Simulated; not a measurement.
Al7Ga8P16: several calculations on one system

**1. Relaxation**

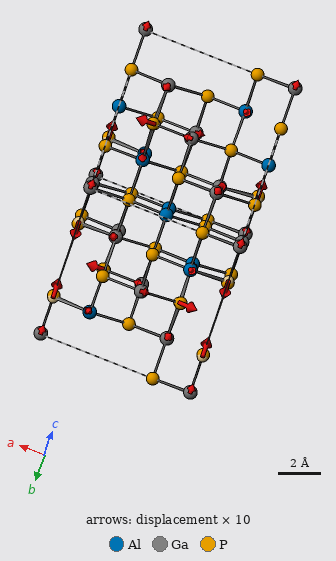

A relaxation of a defect cell of composition Al$_{7}$Ga$_{8}$P$_{16}$. The starting structure is drawn faded, the final one solid; red arrows show the displacements, magnified 10 times.

The picture is a ball-and-stick view of the cell of the calculation, seen from a free direction.

Case: Al vacancy (site c), charge +0, atoms relaxed at the host's cell.

Level of theory: DFT PBE, scalar-relativistic, plane waves, PAW.

Input
```yaml
crystal:
  lattice:
    - [-7.7921502857, 0.0, -5.5019999343]
    - [7.7921502857, 0.0, -5.5019999343]
    - [0.0, -7.7921502857, 5.5019999343]
  atoms:
    - { symbol: Al, position: [0.25, 0.0, 0.75] }
    - { symbol: Al, position: [0.25, 0.5, 0.25] }
    - { symbol: Al, position: [0.75, 0.0, 0.25] }
    - { symbol: Al, position: [0.0, 0.25, 0.75] }
    - { symbol: Al, position: [0.5, 0.75, 0.75] }
    - { symbol: Al, position: [0.5, 0.25, 0.25] }
    - { symbol: Al, position: [0.75, 0.5, 0.75] }
    - { symbol: Ga, position: [0.5, 1.0, 0.5] }
    - { symbol: Ga, position: [0.75, 0.25, 0.0] }
    - { symbol: Ga, position: [0.75, 0.75, 0.5] }
    - { symbol: Ga, position: [0.25, 0.25, 0.5] }
    - { symbol: Ga, position: [0.5, 0.5, 0.0] }
    - { symbol: Ga, position: [1.0, 1.0, 0.0] }
    - { symbol: Ga, position: [1.0, 0.5, 0.5] }
    - { symbol: Ga, position: [0.25, 0.75, 0.0] }
    - { symbol: P, position: [0.9994217223, 0.9994217223, 0.25], spin: 0.25 }
    - { symbol: P, position: [0.2494217223, 0.2494217223, 0.75] }
    - { symbol: P, position: [0.2494217223, 0.7494217223, 0.25], spin: 0.25 }
    - { symbol: P, position: [0.7494217223, 0.2494217223, 0.25] }
    - { symbol: P, position: [0.9994217223, 0.4994217223, 0.75] }
    - { symbol: P, position: [0.4994217223, 0.9994217223, 0.75] }
    - { symbol: P, position: [0.4994217223, 0.4994217223, 0.25] }
    - { symbol: P, position: [0.7494217223, 0.7494217223, 0.75] }
    - { symbol: P, position: [0.0005782777, 0.7505782777, 0.5], spin: 0.25 }
    - { symbol: P, position: [0.2505782777, 0.0005782777, 0.0] }
    - { symbol: P, position: [0.2505782777, 0.5005782777, 0.5] }
    - { symbol: P, position: [0.7505782777, 0.0005782777, 0.5] }
    - { symbol: P, position: [0.0005782777, 0.2505782777, 0.0] }
    - { symbol: P, position: [0.5005782777, 0.7505782777, 0.0] }
    - { symbol: P, position: [0.5005782777, 0.2505782777, 0.5] }
    - { symbol: P, position: [0.7505782777, 0.5005782777, 0.0], spin: 0.25 }
  host:
    lattice:
      - [3.8960751429, 0.0, 0.0]
      - [0.0, 3.8960751429, 0.0]
      - [0.0, 0.0, 5.5019999343]
    atoms:
      - { symbol: Al, position: [0.5, 0.5, 0.5] }
      - { symbol: Ga, position: [0.0, 0.0, 0.0] }
      - { symbol: P, position: [0.0, 0.5, 0.2511565554] }
      - { symbol: P, position: [0.5, 0.0, 0.7488434446] }
basis:
  ecutwfc: 420
  xc_grid: 2
kpoints:
  mp_grid: { grid: [2, 2, 2], shift: [0.0, 0.0, 0.0] }
hamiltonian:
  xc: pbe
scf:
  occupations: { method: gaussian, width: 0.01 }
output:
  forces: true
  stress: false
  eigenvalues: true
  populations: true
  charged_corrections:
    defect_position: [0.0, 0.75, 0.25]
    epsilon: [[11.5754, 0.0, 0.0], [0.0, 11.5754, 0.0], [0.0, 0.0, 11.6347]]
magnetization:
  spin_polarized: true
relax:
  adjacent_minimum: "off"
  f_tol: 0.025
  max_steps: 45
```

Command:
```bash
dft run input.yaml --threads 4 --pin off --max-ram 10240MiB --backend cpu --events-out ev --progress --plain --runs-dir out
```

What did the optimiser do to the structure, and how much energy did it gain?

The largest moves, 0.12 Å, are those of P16, P18, P24 and P31. P31 goes along [1 1 1]. By element the largest moves are P 0.12 Å, Ga 0.05 Å, Al 0.05 Å. The cell doesn't change. Among the contacts that change: Ga10–P23 2.388 → 2.419 Å, Al1–P25 2.381 → 2.409 Å, Ga10–P24 2.388 → 2.379 Å, Al1–P17 2.381 → 2.386 Å. Bond angles that change, for instance: P21–Ga9–P31 109.6° → 112.7°, P24–Al1–P25 109.8° → 112.8°, Al7–P31–Ga9 109.4° → 106.9°. After 2 geometry steps the energy has fallen by 0.115 eV per cell of the calculation. Largest force component: 0.22 eV/Å at the start, 0.011 eV/Å at the end.

**2. Relaxation**

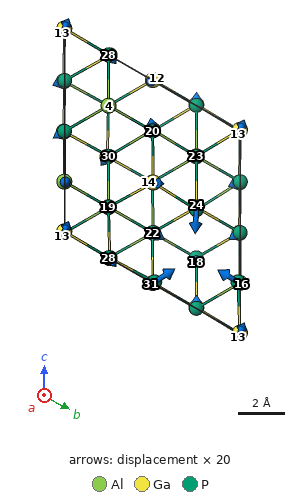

A relaxation of a defect cell of composition Al₇Ga₈P₁₆ (cell charge −1). The starting structure is drawn; blue arrows show the displacements, magnified 20 times.

A ball-and-stick model of the cell of the calculation, seen along the a axis.

Case: Al vacancy (site c), charge -1, atoms relaxed at the host's cell.

Theory: DFT PBE, scalar-relativistic, plane waves, PAW.

Input file:
```yaml
crystal:
  lattice:
    - [-7.7921502857, 0.0, -5.5019999343]
    - [7.7921502857, 0.0, -5.5019999343]
    - [0.0, -7.7921502857, 5.5019999343]
  atoms:
    - { symbol: Al, position: [0.2457429849, -0.0042570151, 0.7440210449] }
    - { symbol: Al, position: [0.24827806, 0.5042570151, 0.25] }
    - { symbol: Al, position: [0.7542570151, -0.00172194, 0.25] }
    - { symbol: Al, position: [0.0, 0.25, 0.75] }
    - { symbol: Al, position: [0.5, 0.75, 0.75] }
    - { symbol: Al, position: [0.5, 0.25, 0.25] }
    - { symbol: Al, position: [0.75172194, 0.50172194, 0.7559789551] }
    - { symbol: Ga, position: [0.493402563, 0.9953019446, 0.4954042755] }
    - { symbol: Ga, position: [0.7520017126, 0.256597437, 0.0018993816] }
    - { symbol: Ga, position: [0.7546980554, 0.750102331, 0.4981006184] }
    - { symbol: Ga, position: [0.2453019446, 0.243402563, 0.4954042755] }
    - { symbol: Ga, position: [0.506597437, 0.5020017126, 0.0018993816] }
    - { symbol: Ga, position: [0.999897669, 0.9979982874, 0.0045957245] }
    - { symbol: Ga, position: [1.000102331, 0.5046980554, 0.4981006184] }
    - { symbol: Ga, position: [0.2479982874, 0.749897669, 0.0045957245] }
    - { symbol: P, position: [0.9997795288, 0.9866994336, 0.25], spin: 0.5 }
    - { symbol: P, position: [0.2505495888, 0.2493506493, 0.7498239902] }
    - { symbol: P, position: [0.2366994336, 0.7497795288, 0.25], spin: 0.5 }
    - { symbol: P, position: [0.7509070914, 0.2496893414, 0.25] }
    - { symbol: P, position: [0.9995266591, 0.5007255986, 0.7501760098] }
    - { symbol: P, position: [0.4993506493, 1.0005495888, 0.7498239902] }
    - { symbol: P, position: [0.4996893414, 0.5009070914, 0.25] }
    - { symbol: P, position: [0.7507255986, 0.7495266591, 0.7501760098] }
    - { symbol: P, position: [0.0002204712, 0.7502204712, 0.4869199048], spin: 0.5 }
    - { symbol: P, position: [0.2490929086, -0.0009070914, -0.00121775] }
    - { symbol: P, position: [0.2492744014, 0.4994504112, 0.4988010605] }
    - { symbol: P, position: [0.7494504112, -0.0007255986, 0.4988010605] }
    - { symbol: P, position: [0.0004733409, 0.2506493507, 0.0011989395] }
    - { symbol: P, position: [0.5006493507, 0.7504733409, 0.0011989395] }
    - { symbol: P, position: [0.5003106586, 0.2503106586, 0.50121775] }
    - { symbol: P, position: [0.7633005664, 0.5133005664, 0.0130800952], spin: 0.5 }
  host:
    lattice:
      - [3.8960751429, 0.0, 0.0]
      - [0.0, 3.8960751429, 0.0]
      - [0.0, 0.0, 5.5019999343]
    atoms:
      - { symbol: Al, position: [0.5, 0.5, 0.5] }
      - { symbol: Ga, position: [0.0, 0.0, 0.0] }
      - { symbol: P, position: [0.0, 0.5, 0.2511565554] }
      - { symbol: P, position: [0.5, 0.0, 0.7488434446] }
total_charge: -1
basis:
  ecutwfc: 420
  xc_grid: 2
kpoints:
  mp_grid: { grid: [2, 2, 2], shift: [0.0, 0.0, 0.0] }
hamiltonian:
  xc: pbe
scf:
  occupations: { method: gaussian, width: 0.01 }
output:
  forces: true
  stress: false
  eigenvalues: true
  populations: true
  charged_corrections:
    defect_position: [0.0, 0.75, 0.25]
    epsilon: [[11.5754, 0.0, 0.0], [0.0, 11.5754, 0.0], [0.0, 0.0, 11.6347]]
  write_density: true
  write_potential: true
  elf: true
  volumetric_format: npy
magnetization:
  spin_polarized: true
relax:
  adjacent_minimum: "off"
  f_tol: 0.025
  max_steps: 45
```

Run as
```bash
dft run input.yaml --threads 4 --pin off --max-ram 10240MiB --backend cpu --events-out ev --progress --plain --runs-dir out
```

Q: Atoms of which element are displaced furthest, and by how much?

A: Phosphorus: up to 0.058 Å, against 0.031 Å for aluminium.

Q: Describe the change and its energy.

A: Over 2 geometry steps the energy falls by 40.9 meV per cell of the calculation. The largest force component goes from 0.16 to 0.008 eV/Å. The largest moves, 0.058 Å, are those of P16, P18, P24 and P31. P16 goes along −b. By element the largest moves are P 0.058 Å, Al 0.031 Å, Ga 0.029 Å. The lattice vectors keep their values. Among the contacts that change: Ga10–P22 2.393 → 2.407 Å, Ga10–P27 2.392 → 2.404 Å, Al1–P17 2.386 → 2.395 Å, Ga10–P23 2.419 → 2.425 Å. Bond angles that change, for instance: P20–Ga14–P24 112.7° → 114.9°, P16–Al3–P19 112.8° → 114.9°.

Limits of the set-up: the cell is charged, on a uniform background, and energies carry no finite-size correction.

**3. Defect**

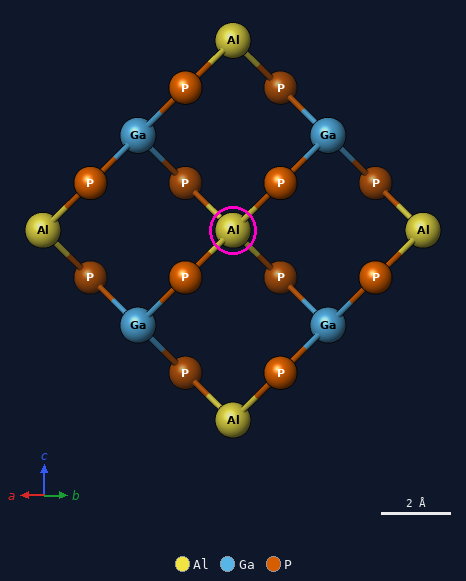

Perfect AlGaP2. A ball-and-stick model of the atoms within 6.0 Å of one point, in a slice 5.0 Å thick across the line of sight, seen along [110].

Method: DFT PBE, scalar-relativistic, plane waves, PAW. Settings: plane-wave cutoff 420 eV; k-point mesh 2 × 2 × 2; occupations gaussian; smearing width 0.01 eV; collinear spin. The cell is small and the k-mesh coarse, so the numbers are rough. A uniform background neutralises the charged cell. The axes drawn are those of the host's conventional cell.

An aluminium atom is taken out (a vacancy) at the ringed place, in charge state −2. The supercell has 32 sites, and the atoms are relaxed at the host's cell.

How do the neighbours respond?

Around the empty Al site the host had 4 P at 2.38 Å; after relaxation the nearest atoms are 4 P at 2.22 Å. Of the host's atoms, a phosphorus atom moves furthest from its site, by 0.17 Å.

The relaxed defect, seen from the same direction:

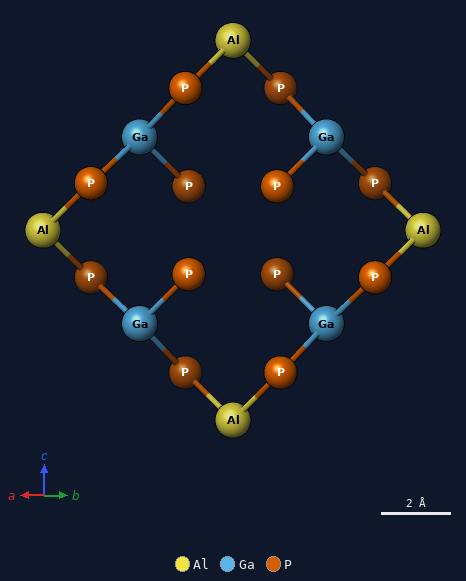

Wall-clock times, where recorded: PBE single point (32 atoms), 9.8 s on 4 threads of Arm Neoverse V1; PBE relaxation (3 runs, 31 atoms), 47 to 57 s each on 4 threads of Arm Neoverse V2. The times give a sense of scale, and aren't a controlled comparison. The machines were shared, so the times are rough. The program was a development build.
